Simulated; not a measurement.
# Run report: Ta$_{4}$N$_{5}$, geometry relaxation (part 2 of 2)

The same run, continued: Ta$_{4}$N$_{5}$ (I4/m, 9 atoms in the cell); DFT PBEsol, scalar-relativistic, plane waves, PAW, no spin polarisation; cutoff 420 eV, 10×10×10 k-mesh, Gaussian smearing of 0.1 eV. The structure derives from a Materials Project entry.

Geometry of the input (Å; fractional positions):
```
-3.4363  3.4363  2.1375
3.4363  -3.4363  2.1375
3.4363  3.4363  -2.1375
Ta 0.7828  0.6054  0.3882
Ta 0.3946  0.7828  0.1774
Ta 0.6054  0.2172  0.8226
Ta 0.2172  0.3946  0.6118
N  0.5000  0.5000  0.0000
N  0.9085  0.3090  0.2175
N  0.6910  0.9085  0.5994
N  0.3090  0.0915  0.4006
N  0.0915  0.6910  0.7825
```

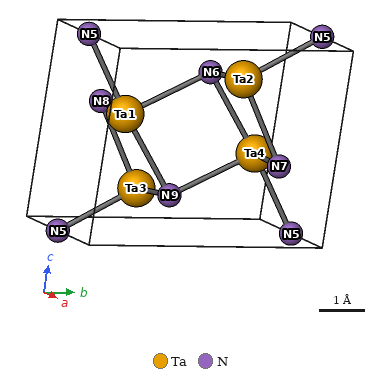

**Figure 1.** The geometry at step 3 of the log (ball-and-stick view of the reduced cell, seen slightly off an axis; atoms are numbered from 1 in the order of the input).

**Output, continued**
```
relax step   6: F+E_penalty+E_count = -41129.70989847 eV  Δ(F+E_penalty+E_count) = +5.570e-3 eV  max|allowed force component| = 1.527e-3 eV/Å  Δτ_max = 0.0000 Å  P = -0.092 GPa  Ω = 99.119 Å³  stress off target by 9.40e-2 GPa  SCF on the basis re-selected at this cell (its energy is not comparable with the rows above)  (6 SCF iters)
basis re-selected at this cell: Δ(F+E_penalty+E_count) = +5.570e-3 eV, ΔP = -0.090 GPa vs the last step (what re-selecting the basis moved, of the pressure what is left beyond the Pulay correction that the steps carried, after the strain that the cell walked since its last selection, with what the two solves' SCF thresholds leave and, on support functions, any second-order correction that the steps lacked; it is no measure of the basis error at this ecutwfc). This SCF's stress stands 9.40e-2 GPa from its target on what of the cell is left free (relax.cell.stress_tol is 5.00e-2 GPa) and its largest allowed force component is 1.53e-3 eV/Å (relax.f_tol is 5.00e-3 eV/Å): not within both, so this SCF does not close the relaxation
Crystal: 9 atoms, lattice volume = 99.089 Å³
iter 1 solved again at ethr=2.75e-9 eV; its pass at ethr=3.10e-3 eV (dr2=2.12e-6 eV) is discarded
SCF iter   1: F=—  HF=-41129.710008 eV  |F-HF|=—  |Δ(HF+E_count)|=         —  Δρ=4.49e-5  dr2=1.93e-6  ethr=2.75e-9  ⟨swp⟩=2.3  Hψ=32314  notcnv=0
preconditioner: auto → LDOS  [metal: Δε(μ)=0.008 eV  Ē_g=9.753 eV  σ=0.100 eV  W_gap=0.05  n_scr=36 (ndim 8)  ℏωp=25.0 eV  f_vac=0.015  D(μ)=1.61/eV (n_scr^D=4)  β→1.0]
SCF iter   2: F=—  HF=-41129.710007 eV  |F-HF|=—  |Δ(HF+E_count)|=   1.71e-6  Δρ=5.28e-5  dr2=2.86e-6  ethr=2.51e-9  ⟨swp⟩=2.4  Hψ=12044  notcnv=0
SCF iter   3: F=—  HF=-41129.710006 eV  |F-HF|=—  |Δ(HF+E_count)|=   5.23e-7  Δρ=2.32e-5  dr2=7.19e-7  ethr=2.51e-9  ⟨swp⟩=2.0  Hψ=10142  notcnv=0
SCF iter   4: F=-41129.710006 eV  HF=-41129.710006 eV  |F-HF|=1.22e-8  |Δ(HF+E_count)|=   1.46e-7  Δρ=3.51e-6  dr2=1.38e-8  ethr=2.87e-11  ⟨swp⟩=4.0  Hψ=30480  notcnv=0
SCF 7 converged in 4 iterations: F = -41129.710006 eV  dr2 = 1.38e-8
relax step   7: F+E_penalty+E_count = -41129.71000583 eV  Δ(F+E_penalty+E_count) = -1.074e-4 eV  max|allowed force component| = 4.594e-4 eV/Å  Δτ_max = 0.0002 Å  P = -0.002 GPa  Ω = 99.089 Å³  energy of the carried Pulay correction = +9.847e-5 eV  (4 SCF iters, dr2 threshold 2.21e-8 eV, accepted)
iter 1 solved again at ethr=5.00e-8 eV; its pass at ethr=3.10e-3 eV (dr2=3.85e-5 eV) is discarded
SCF iter   1: F=—  HF=-41129.709895 eV  |F-HF|=—  |Δ(HF+E_count)|=         —  Δρ=3.94e-6  dr2=1.45e-8  ethr=5.00e-8  ⟨swp⟩=4.8  Hψ=50491  notcnv=0
SCF iter   2: F=—  HF=-41129.709893 eV  |F-HF|=—  |Δ(HF+E_count)|=   2.05e-6  Δρ=6.22e-6  dr2=4.52e-8  ethr=1.89e-11  ⟨swp⟩=3.1  Hψ=15662  notcnv=0
SCF iter   3: F=—  HF=-41129.709893 eV  |F-HF|=—  |Δ(HF+E_count)|=   9.63e-9  Δρ=1.19e-6  dr2=1.82e-9  ethr=1.89e-11  ⟨swp⟩=2.0  Hψ=10163  notcnv=0
SCF iter   4: F=-41129.709893 eV  HF=-41129.709893 eV  |F-HF|=7.28e-12  |Δ(HF+E_count)|=  3.93e-10  Δρ=2.44e-7  dr2=1.97e-11  ethr=1.00e-12  ⟨swp⟩=6.1  Hψ=33737  notcnv=0
SCF 8 converged in 4 iterations: F = -41129.709893 eV  dr2 = 1.97e-11
relax step   8: F+E_penalty+E_count = -41129.70989274 eV  Δ(F+E_penalty+E_count) = +1.131e-4 eV  max|allowed force component| = 4.800e-4 eV/Å  Δτ_max = 0.0000 Å  P = -0.002 GPa  Ω = 99.089 Å³  stress off target by 2.27e-3 GPa  SCF on the basis re-selected at this cell (its energy is not comparable with the rows above)  (4 SCF iters)
basis re-selected at this cell: Δ(F+E_penalty+E_count) = +1.131e-4 eV, ΔP = -0.001 GPa vs the last step (what re-selecting the basis moved, of the pressure what is left beyond the Pulay correction that the steps carried, after the strain that the cell walked since its last selection, with what the two solves' SCF thresholds leave and, on support functions, any second-order correction that the steps lacked; it is no measure of the basis error at this ecutwfc). This SCF's stress stands 2.27e-3 GPa from its target on what of the cell is left free (relax.cell.stress_tol is 5.00e-2 GPa) and its largest allowed force component is 4.80e-4 eV/Å (relax.f_tol is 5.00e-3 eV/Å): within both
SCF converged after 4 iterations
Free energy (F): -41129.709893 eV
Harris-Foulkes:  -41129.709893 eV  (|F-HF|=7.28e-12)
Internal energy: -41129.701856 eV  (E = F + TS)
E sigma→0 (E₀):  -41129.705874 eV
Entropy (-TS):   -0.008037 eV (-0.893 meV/atom)
Fermi energy:    18.310058 eV
--- Per-component energies (eV) ---
  E_band       = -339.009369
  E_kinetic    = 2126.070161
  E_local      = -3200.421989  (includes V_loc(G=0)·N_el)
  E_nonlocal   = 297.340853
  E_hartree    = 1099.280573
  E_xc         = -1170.253510
  E_vxc        = -1201.454855  (∫ρ·V_xc dr)
  E_paw        = -33704.171030  (= ΣΔE_a)
  E_vpaw       = -559.105739  (= ΣTr[D̂ρ^β])
  E_aug_tail   = 0.001131  (compensation charges beyond the density's cutoff)
  E_ewald      = -6578.543124
  E_core_change = 0.995080  (= ΣΔE_core)
  E_smearing   = -0.008037  (= −TS)
  E_closure    = 0.000000  (closes the sum)
  Σ components = -41129.709893   (vs F -41129.709893, Δ=0.00e0)
--- Forces (eV/Å), atoms counted from 1 ---
  atom   1  Ta     0.00031807     0.00047998    -0.00000000
  atom   2  Ta     0.00047998    -0.00031807    -0.00000000
  atom   3  Ta    -0.00047998     0.00031807    -0.00000000
  atom   4  Ta    -0.00031807    -0.00047998    -0.00000000
  atom   5  N     -0.00000000    -0.00000000     0.00000000
  atom   6  N      0.00028480     0.00002595     0.00000000
  atom   7  N      0.00002595    -0.00028480     0.00000000
  atom   8  N     -0.00002595     0.00028480     0.00000000
  atom   9  N     -0.00028480    -0.00002595     0.00000000
  max |Σ_I F_I| component: 5.20e-18 eV/Å
--- Stress (GPa, compression-positive) ---
       -0.002275       0.000000       0.000000
       -0.000000      -0.002275       0.000000
        0.000000       0.000000      -0.002106
  P = ⅓ Tr σ = -0.0022 GPa (-0.022 kbar)
--- Band table (eV; the first three rows and the last of 144) ---
  k-point 0: bands = ["-50.7902", "-50.7155", "-50.7101", "-50.7101", "-17.7123", "-17.7088", "-17.5583", "-17.5583", "-17.5491", "-17.5491", "-17.3696", "-17.2293", "-17.1792", "-17.1343", "-17.0134", "-17.0134", "0.4614", "2.3087", "2.3087", "2.7588", "3.0953", "11.0036", "11.0036", "11.4685", "11.6782", "11.9223", "12.5165", "12.5165", "12.6830", "12.6849", "13.2920", "13.2920", "13.9287", "15.6537", "15.7521", "15.7521", "16.9643", "16.9643", "17.2953", "18.8616", "19.1682", "19.3859", "19.3859", "19.8813", "19.8813", "20.0624", "20.7195", "21.8885"]
  k-point 1: bands = ["-50.7887", "-50.7199", "-50.7100", "-50.7073", "-17.7220", "-17.6961", "-17.5723", "-17.5592", "-17.5497", "-17.5401", "-17.3561", "-17.2199", "-17.1806", "-17.1368", "-17.0297", "-17.0134", "0.5223", "2.2512", "2.3077", "2.7285", "3.1129", "10.8848", "10.9138", "11.6531", "11.7023", "11.8921", "12.4692", "12.6778", "12.6953", "12.8713", "13.2805", "13.3402", "13.8254", "15.4180", "15.5392", "15.6706", "16.8943", "16.9426", "17.4700", "18.5827", "19.1286", "19.4172", "19.7056", "19.8744", "19.9130", "20.2854", "20.8976", "22.0023"]
  k-point 2: bands = ["-50.7842", "-50.7277", "-50.7096", "-50.7043", "-17.7412", "-17.6566", "-17.6067", "-17.5812", "-17.5511", "-17.5005", "-17.3244", "-17.1992", "-17.1840", "-17.1445", "-17.0753", "-17.0133", "0.6969", "2.1217", "2.3030", "2.6397", "3.1294", "10.7313", "10.8013", "11.7695", "11.8014", "12.0255", "12.4815", "12.7265", "12.8994", "13.1929", "13.2475", "13.4832", "13.6587", "14.7278", "15.2837", "15.4941", "16.5829", "16.8535", "17.7476", "18.4948", "19.1688", "19.4695", "19.5400", "19.8921", "20.5692", "20.5872", "21.3178", "22.1433"]
  k-point 143: bands = ["-50.7479", "-50.7479", "-50.7191", "-50.7112", "-17.7482", "-17.7214", "-17.5969", "-17.4952", "-17.4952", "-17.3739", "-17.2852", "-17.2852", "-17.2376", "-17.2376", "-17.1142", "-16.9941", "1.8354", "1.9832", "1.9832", "2.1976", "2.8153", "10.8392", "10.8392", "11.2265", "11.2346", "12.3168", "13.4070", "13.4070", "13.4273", "13.4655", "13.4803", "13.5578", "13.5578", "14.3669", "14.8074", "14.8074", "15.0643", "16.3100", "16.5542", "17.7469", "17.7469", "20.8945", "21.1078", "21.1078", "21.6112", "21.6679", "21.6679", "21.7933"]
--- Relaxed structure (6 steps of the walk, 6 accepted, 2 SCFs on fresh bases) ---
  F+E_penalty+E_count = -41129.70989274 eV   max|allowed force component| = 4.800e-4 eV/Å   (the final SCF, on the basis selected at the relaxed cell)
  cell:  # Å, volume = 99.0892 Å³
    - [-3.4127997728455397, 3.4127997728455397, 2.126888757277751]
    - [3.4127997728455397, -3.4127997728455397, 2.126888757277751]
    - [3.4127997728455397, 3.4127997728455397, -2.126888757277751]
  atoms:
    - { symbol: Ta, position: [0.7843847850757073, 0.6048724998180043, 0.3892572848937116] }
    - { symbol: Ta, position: [0.3951275001819955, 0.7843847850757072, 0.17951228525770271] }
    - { symbol: Ta, position: [0.6048724998180044, 0.2156152149242927, 0.8204877147422971] }
    - { symbol: Ta, position: [0.2156152149242927, 0.39512750018199544, 0.6107427151062883] }
    - { symbol: N, position: [0.49999999999999983, 0.49999999999999994, -2.9798841189642697e-20] }
    - { symbol: N, position: [0.9081725663052782, 0.30591676567546355, 0.21408933198074173] }
    - { symbol: N, position: [0.6940832343245363, 0.908172566305278, 0.6022558006298145] }
    - { symbol: N, position: [0.3059167656754635, 0.09182743369472177, 0.3977441993701853] }
    - { symbol: N, position: [0.0918274336947217, 0.6940832343245366, 0.7859106680192584] }
```

**Trajectory as extended XYZ (Å, eV, eV/Å), 8 frames, from step=1 to step=8**
```
9
Lattice="-3.4363 3.4363 2.1375 3.4363 -3.4363 2.1375 3.4363 3.4363 -2.1375" Properties=species:S:1:pos:R:3:forces:R:3 step=1 energy=-41129.67093 pressure_GPa=-5.15
Ta    0.7245    1.9437    2.1375   -0.0321   0.1830   0.0000
Ta    1.9437   -0.7245    2.1375    0.1830   0.0321   0.0000
Ta    1.4925    4.1608    0.0000   -0.1830  -0.0321   0.0000
Ta    2.7118    1.4925    0.0000    0.0321  -0.1830   0.0000
N     0.0000    0.0000    2.1375    0.0000   0.0000   0.0000
N    -1.3124    2.8072    2.1375   -0.1045  -0.0850   0.0000
N     2.8072    1.3124    2.1375   -0.0850   0.1045   0.0000
N     0.6291    2.1239    0.0000    0.0850  -0.1045   0.0000
N     4.7487    0.6291    0.0000    0.1045   0.0850   0.0000
9
Lattice="-3.4040 3.4040 2.1228 3.4040 -3.4040 2.1228 3.4040 3.4040 -2.1228" Properties=species:S:1:pos:R:3:forces:R:3 step=2 energy=-41129.71116 pressure_GPa=2.36
Ta    0.7084    1.9391    2.1228    0.1101  -0.0395   0.0000
Ta    1.9391   -0.7084    2.1228   -0.0395  -0.1101   0.0000
Ta    1.4649    4.1124    0.0000    0.0395   0.1101   0.0000
Ta    2.6956    1.4649    0.0000   -0.1101   0.0395   0.0000
N     0.0000    0.0000    2.1228    0.0000   0.0000   0.0000
N    -1.3259    2.7778    2.1228   -0.0104   0.0333   0.0000
N     2.7778    1.3259    2.1228    0.0333   0.0104   0.0000
N     0.6262    2.0780    0.0000   -0.0333  -0.0104   0.0000
N     4.7299    0.6262    0.0000    0.0104  -0.0333   0.0000
9
Lattice="-3.4136 3.4136 2.1269 3.4136 -3.4136 2.1269 3.4136 3.4136 -2.1269" Properties=species:S:1:pos:R:3:forces:R:3 step=3 energy=-41129.71525 pressure_GPa=0.00
Ta    0.7146    1.9413    2.1269    0.0341   0.0013   0.0000
Ta    1.9413   -0.7146    2.1269    0.0013  -0.0341   0.0000
Ta    1.4723    4.1282    0.0000   -0.0013   0.0341   0.0000
Ta    2.6991    1.4723    0.0000   -0.0341  -0.0013   0.0000
N     0.0000    0.0000    2.1269    0.0000   0.0000   0.0000
N    -1.3234    2.7864    2.1269   -0.0190   0.0031   0.0000
N     2.7864    1.3234    2.1269    0.0031   0.0190   0.0000
N     0.6272    2.0903    0.0000   -0.0031  -0.0190   0.0000
N     4.7370    0.6272    0.0000    0.0190  -0.0031   0.0000
9
Lattice="-3.4134 3.4134 2.1269 3.4134 -3.4134 2.1269 3.4134 3.4134 -2.1269" Properties=species:S:1:pos:R:3:forces:R:3 step=4 energy=-41129.71540 pressure_GPa=0.01
Ta    0.7153    1.9412    2.1269    0.0159   0.0019   0.0000
Ta    1.9412   -0.7153    2.1269    0.0019  -0.0159   0.0000
Ta    1.4722    4.1288    0.0000   -0.0019   0.0159   0.0000
Ta    2.6981    1.4722    0.0000   -0.0159  -0.0019   0.0000
N     0.0000    0.0000    2.1269    0.0000   0.0000   0.0000
N    -1.3239    2.7865    2.1269   -0.0104  -0.0009   0.0000
N     2.7865    1.3239    2.1269   -0.0009   0.0104   0.0000
N     0.6269    2.0895    0.0000    0.0009  -0.0104   0.0000
N     4.7374    0.6269    0.0000    0.0104   0.0009   0.0000
9
Lattice="-3.4132 3.4132 2.1271 3.4132 -3.4132 2.1271 3.4132 3.4132 -2.1271" Properties=species:S:1:pos:R:3:forces:R:3 step=5 energy=-41129.71547 pressure_GPa=-0.00
Ta    0.7159    1.9413    2.1271   -0.0006  -0.0004   0.0000
Ta    1.9413   -0.7159    2.1271   -0.0004   0.0006   0.0000
Ta    1.4719    4.1291    0.0000    0.0004  -0.0006   0.0000
Ta    2.6972    1.4719    0.0000    0.0006   0.0004   0.0000
N     0.0000    0.0000    2.1271    0.0000   0.0000   0.0000
N    -1.3247    2.7862    2.1271   -0.0001   0.0014   0.0000
N     2.7862    1.3247    2.1271    0.0014   0.0001   0.0000
N     0.6270    2.0885    0.0000   -0.0014  -0.0001   0.0000
N     4.7379    0.6270    0.0000    0.0001  -0.0014   0.0000
9
Lattice="-3.4132 3.4132 2.1271 3.4132 -3.4132 2.1271 3.4132 3.4132 -2.1271" Properties=species:S:1:pos:R:3:forces:R:3 step=6 energy=-41129.70990 pressure_GPa=-0.09
Ta    0.7159    1.9413    2.1271   -0.0005  -0.0005   0.0000
Ta    1.9413   -0.7159    2.1271   -0.0005   0.0005   0.0000
Ta    1.4719    4.1291    0.0000    0.0005  -0.0005   0.0000
Ta    2.6972    1.4719    0.0000    0.0005   0.0005   0.0000
N     0.0000    0.0000    2.1271    0.0000   0.0000   0.0000
N    -1.3247    2.7862    2.1271   -0.0001   0.0015   0.0000
N     2.7862    1.3247    2.1271    0.0015   0.0001   0.0000
N     0.6270    2.0885    0.0000   -0.0015  -0.0001   0.0000
N     4.7379    0.6270    0.0000    0.0001  -0.0015   0.0000
9
Lattice="-3.4128 3.4128 2.1269 3.4128 -3.4128 2.1269 3.4128 3.4128 -2.1269" Properties=species:S:1:pos:R:3:forces:R:3 step=7 energy=-41129.71001 pressure_GPa=-0.00
Ta    0.7158    1.9411    2.1269    0.0003   0.0005   0.0000
Ta    1.9411   -0.7158    2.1269    0.0005  -0.0003   0.0000
Ta    1.4717    4.1286    0.0000   -0.0005   0.0003   0.0000
Ta    2.6970    1.4717    0.0000   -0.0003  -0.0005   0.0000
N     0.0000    0.0000    2.1269    0.0000   0.0000   0.0000
N    -1.3247    2.7860    2.1269    0.0003   0.0000   0.0000
N     2.7860    1.3247    2.1269    0.0000  -0.0003   0.0000
N     0.6268    2.0881    0.0000    0.0000   0.0003   0.0000
N     4.7375    0.6268    0.0000   -0.0003   0.0000   0.0000
9
Lattice="-3.4128 3.4128 2.1269 3.4128 -3.4128 2.1269 3.4128 3.4128 -2.1269" Properties=species:S:1:pos:R:3:forces:R:3 step=8 energy=-41129.70989 pressure_GPa=-0.00
Ta    0.7158    1.9411    2.1269    0.0003   0.0005   0.0000
Ta    1.9411   -0.7158    2.1269    0.0005  -0.0003   0.0000
Ta    1.4717    4.1286    0.0000   -0.0005   0.0003   0.0000
Ta    2.6970    1.4717    0.0000   -0.0003  -0.0005   0.0000
N     0.0000    0.0000    2.1269    0.0000   0.0000   0.0000
N    -1.3247    2.7860    2.1269    0.0003   0.0000   0.0000
N     2.7860    1.3247    2.1269    0.0000  -0.0003   0.0000
N     0.6268    2.0881    0.0000    0.0000   0.0003   0.0000
N     4.7375    0.6268    0.0000   -0.0003   0.0000   0.0000
```

**Summary**

- outcome: converged
- space group (tolerance 0.01 Å): I4/m (87)
- electrons treated: 77
- free energy: −41129.7099 eV
- Fermi energy: 18.310 eV
- gap on the k-point mesh: none (metallic)
- pressure: 0.00 GPa
- final volume: 99.09 Å³
- largest force (length of the vector) at the end: 0.001 eV/Å
- final cell: a = 5.274 Å, b = 5.274 Å, c = 5.274 Å, α = 99.36°, β = 99.36°, γ = 132.44°
- hardware: 2 threads of AMD EPYC (Zen 3), 189 GiB of memory available, shared host
- wall time: 5.8 min (CPU time 11 min)
- peak memory: 0.78 GiB

**Notes**

Spin–orbit coupling is left out, which matters for Ta. The cell holds an odd number of electrons but the run has no spin polarisation.
